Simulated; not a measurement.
ZrS$_{2}$: several calculations on one system

**1. Scan**

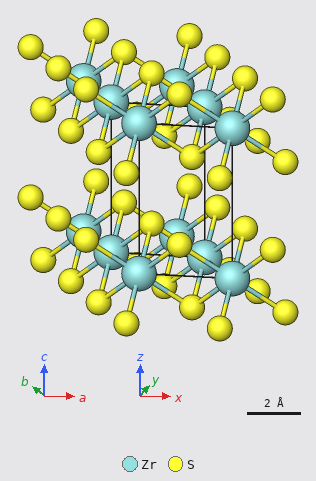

A scan of crystalline ZrS2 (P-3m1): the cell is strained equally along x and y and separately along z, with the atoms kept at their fractional coordinates. x, y and z are the Cartesian axes of the input. The picture shows the reference cell. Style: ball-and-stick. Shown: the cell of the calculation, repeated 1 × 2 × 1 with one cell outlined, slightly off an axis.

The calculation used an electronic-structure code, DFT PBE+D3(BJ), scalar-relativistic, plane waves, PAW. (plane-wave cutoff 420 eV; k-point mesh 12 × 12 × 6; occupations gaussian; smearing width 0.05 eV; no spin polarisation). Energies (free energies at the smearing named) are counted from the cell as listed in its source, which wasn't relaxed.

```
Zr S
1.0
     3.63000    0.00000    0.00000
    -1.81500    3.14367    0.00000
     0.00000    0.00000    5.85000
Zr S
1 2
Direct
  0.00000 0.00000 0.00000
  0.33333 0.66667 0.24920
  0.66667 0.33333 0.75080
```

Question: Predict the energy profile on a grid with rows −0.080, −0.040, 0.000, 0.040, 0.080 and columns −0.080, −0.040, 0.000, 0.040, 0.080 (strain along x and y; strain along z).

Answer: Rows: strain along x and y; columns: strain along z; values in meV/atom.

|  | −0.080 | −0.040 | 0.000 | 0.040 | 0.080 |
| --- | --- | --- | --- | --- | --- |
| −0.080 | 510 | 366 | 267 | 209 | 186 |
| −0.040 | 204 | 115 | 64 | 47 | 61 |
| 0.000 | 60 | 14 | 0 | 15 | 55 |
| 0.040 | 40 | 29 | 43 | 82 | 142 |
| 0.080 | 117 | 132 | 169 | 225 | 299 |

In pairs of (strain along x and y; strain along z): the lowest computed point lies at (0.000, 0.000) (0 meV/atom), the highest at (−0.080, −0.080) (510 meV/atom). The valley is tilted: raising the in-plane strain is made harder by raising the strain along z. Over the ranges scanned the energy rises more along the first axis, the in-plane strain. The pressure runs from −13.8 GPa at (0.080, 0.080) to 40.3 GPa at (−0.080, −0.080). The band gap on the mesh, 0.80 eV in the reference, closes at 3 of the 25 computed points.

**2. Energy map**

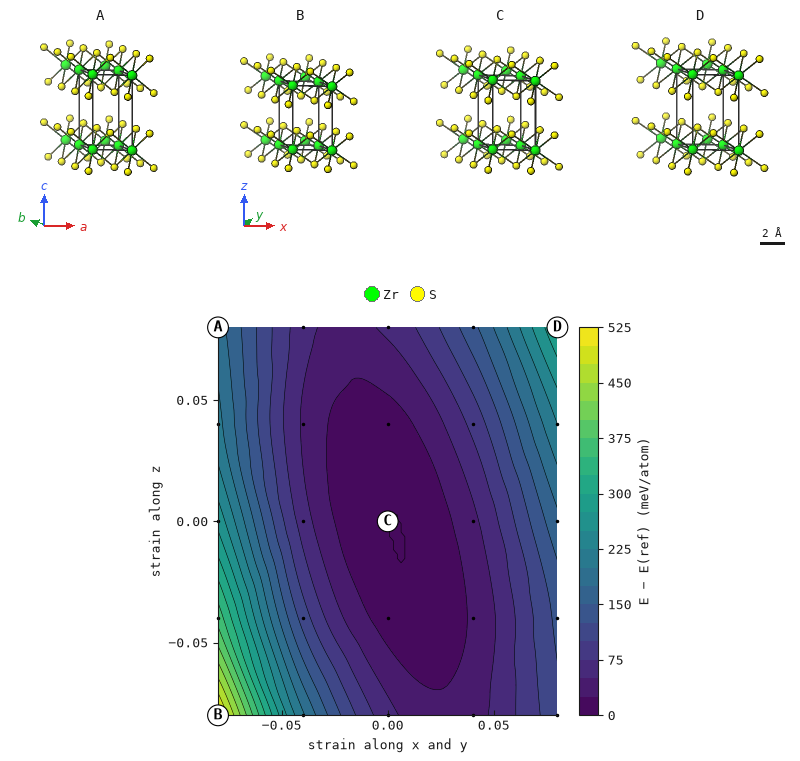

A scan of crystalline ZrS2 (P-3m1): the cell is strained equally along x and y and separately along z, with the atoms kept at their fractional coordinates. x, y and z are the Cartesian axes of the input. The map is interpolated between the computed points (dots). The lettered frames are marked on it. Style: ball-and-stick. Shown: the cell of the calculation, repeated 1 × 2 × 1 with one cell outlined, slightly off an axis.

All numbers below come from DFT PBE+D3(BJ), scalar-relativistic, plane waves, PAW. (plane-wave cutoff 420 eV; k-point mesh 12 × 12 × 6; occupations gaussian; smearing width 0.05 eV; no spin polarisation). Energies (free energies at the smearing named) are counted from the cell as listed in its source, which wasn't relaxed.

Where is the lowest point of the map, and what else does it tell?

In pairs of (strain along x and y; strain along z): the lowest computed point lies at (0.000, 0.000) (0 meV/atom), the highest at (−0.080, −0.080) (510 meV/atom). The valley is tilted: raising the in-plane strain is made harder by raising the strain along z. Over the ranges scanned the energy rises more along the first axis, the in-plane strain. The pressure runs from −13.8 GPa at (0.080, 0.080) to 40.3 GPa at (−0.080, −0.080). The band gap on the mesh, 0.80 eV in the reference, closes at 3 of the 25 computed points. The frames lie at A (−0.080, 0.080): 186 meV/atom, B (−0.080, −0.080): 510 meV/atom, C (0.000, 0.000): 0 meV/atom, D (0.080, 0.080): 299 meV/atom.

**3. One mode**

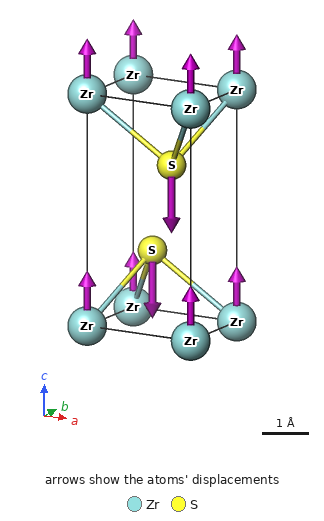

One vibrational mode of a crystal of ZrS2 relaxed at 16 GPa at the zone centre. Displacements are drawn as purple arrows; their common scale and sign are arbitrary. The picture is a ball-and-stick view of the cell of the calculation, seen from a free direction.

The calculation used DFT LDA, scalar-relativistic, plane waves, PAW. (plane-wave cutoff 420 eV; k-point mesh 12 × 12 × 8; occupations fermi dirac; smearing width 0.15 eV; target pressure 16 GPa; no spin polarisation)

The frequencies depend somewhat on the k-mesh and the smearing.

**Describe the mode and give its frequency.**

This is the A₂u mode at 386 cm⁻¹, optical level 3 of 4, counted from below, infrared-active by symmetry. The S sublattice moves against the Zr sublattice, along c; the kinetic energy is shared as S 59 %, Zr 41 %. In this calculation the crystal has no gap, so free carriers would screen its infrared response.

**4. Softest mode**

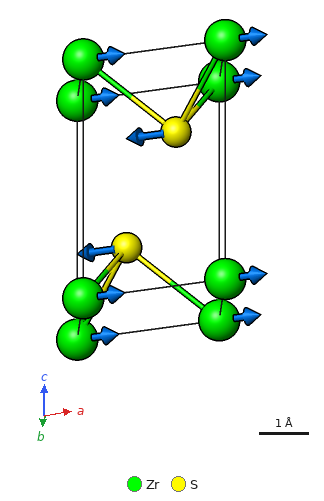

The lowest optical mode of solid ZrS2 relaxed at 25 GPa, space group P-3m1 (No. 164), at the zone centre. The blue arrows are the displacements of the atoms (eigenvector over the root of the mass), of arbitrary overall length and sign. The picture is a ball-and-stick view of the cell of the calculation, seen from a free direction.

Theory: DFT PBE+D3(BJ), scalar-relativistic, plane waves, PAW. Set-up: plane-wave cutoff 420 eV; k-point mesh 12 × 12 × 8; occupations fermi dirac; smearing width 0.15 eV; target pressure 25 GPa; no spin polarisation.

The frequencies depend somewhat on the k-mesh and the smearing.

Is the structure stable against all modes at this point?

Yes: this softest mode has a real frequency, and so have all others here. That speaks for this wave vector alone: the rest of the zone isn't judged here. This is the E_u mode (doubly degenerate; one member of the set is drawn) at 223 cm⁻¹, the lowest optical level, infrared-active by symmetry. The S sublattice moves against the Zr sublattice, along a; the kinetic energy is shared as S 59 %, Zr 41 %. In this calculation the crystal has no gap, so free carriers would screen its infrared response.

**5. Softest mode**

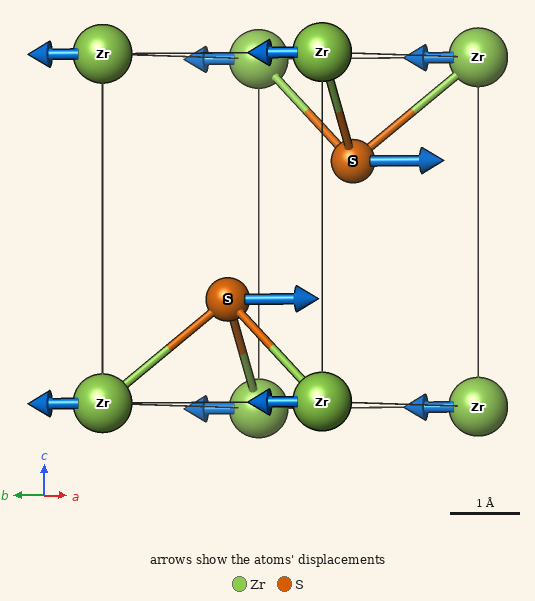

The lowest optical mode of solid ZrS2 relaxed at 25 GPa, space group P-3m1 (No. 164), at the zone centre. The blue arrows give the relative displacements of the atoms. A ball-and-stick model of the cell of the calculation, seen from a free direction.

Level of theory: DFT PBEsol, scalar-relativistic, plane waves, PAW. Settings: plane-wave cutoff 420 eV; k-point mesh 12 × 12 × 8; occupations fermi dirac; smearing width 0.15 eV; target pressure 25 GPa; no spin polarisation.

The frequencies depend somewhat on the k-mesh and the smearing.

Is the structure stable against all modes at this point?

Answer. Yes: this softest mode has a real frequency, and so have all others here. That speaks for this wave vector alone: the rest of the zone isn't judged here. This is the E_u mode (doubly degenerate; one member of the set is drawn) at 225 cm⁻¹, the lowest optical level, infrared-active by symmetry. The S sublattice moves against the Zr sublattice, along b; the kinetic energy is shared as S 59 %, Zr 41 %. In this calculation the crystal has no gap, so free carriers would screen its infrared response.

Wall times, where recorded: PBE+D3(BJ) single point (25 runs, 3 atoms), 9.8 to 17 s each; PBEsol phonon run, 3.1 min; LDA phonon run, 4.5 min; PBE+D3(BJ) phonon run, 4.7 min. They ran on one thread of AMD EPYC (Zen 3) or Intel Xeon at 2.5 GHz (Skylake/Cascade Lake). Launch command of the longest: `dft run input.yaml --threads 1 --pin off --max-ram 3072MiB --backend cpu --events-out ev --progress --plain --runs-dir out`. The times give a sense of scale, and aren't a controlled comparison. The hosts were shared, so the times are rough. The program was a development build.
